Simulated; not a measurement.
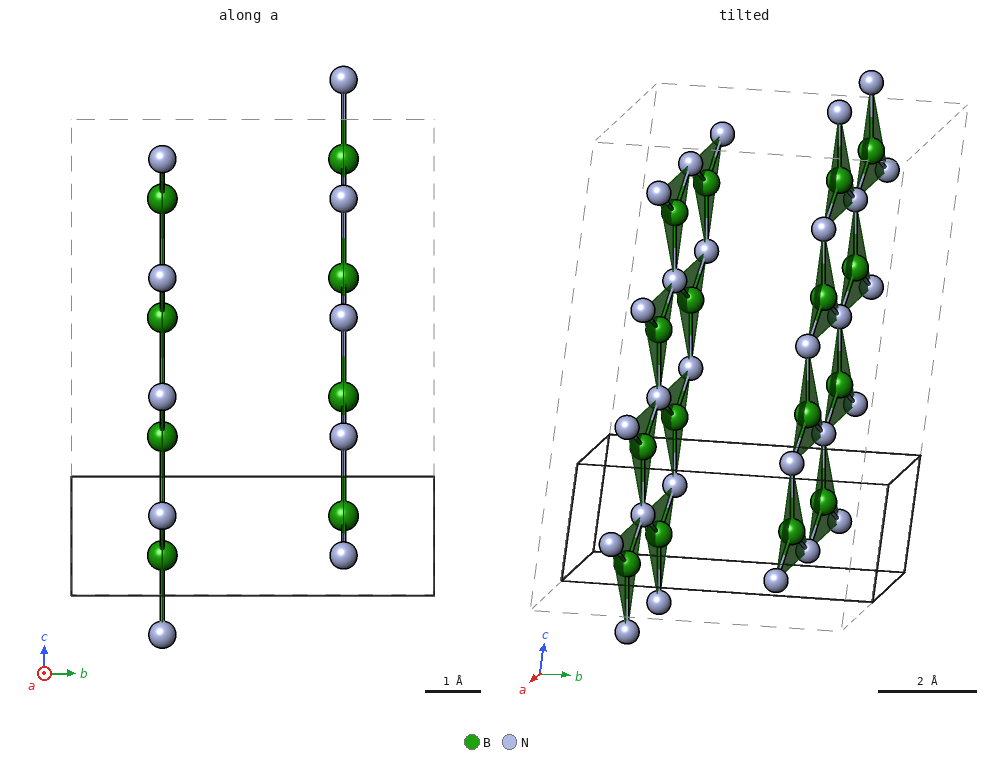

Polyhedral representation of a periodic structure, projected along the a axis and slightly off an axis. The structure is repeated 2×1×4 times; solid lines mark one conventional unit cell. Some neighbours outside the box are added.

BN, space group P2_1/m (No. 11), a = 2.51 Å, b = 6.62 Å, c = 2.51 Å, α = 90.00°, β = 120.00°, γ = 90.00°.

Theory: DFT PBE+D3(BJ), scalar-relativistic, plane waves, PAW. Numerical settings: plane waves up to 420 eV, k-points about 0.24 Å⁻¹ apart, Gaussian smearing of 0.05 eV, no spin polarisation.

> What is the electronic character?

An insulator at this level, with a gap of 3.53 eV on the k-mesh (the true edges may lie between mesh points, so the gap can be somewhat smaller).

> What is the pressure at this volume?

The computed pressure is 0.0 GPa, close to zero.

The initial geometry was a structure as deposited in the Crystallography Open Database. The cell was then strained or its atoms displaced on purpose. It was run through an electronic-structure code as a DFT input.

A run of the PBE+D3(BJ) single point behind this (4 atoms in its input) took 10 s on 2 threads of Intel Xeon at 2.5 GHz (Skylake/Cascade Lake), with a peak memory of 0.38 GiB. The host was shared, and the program was a development build.
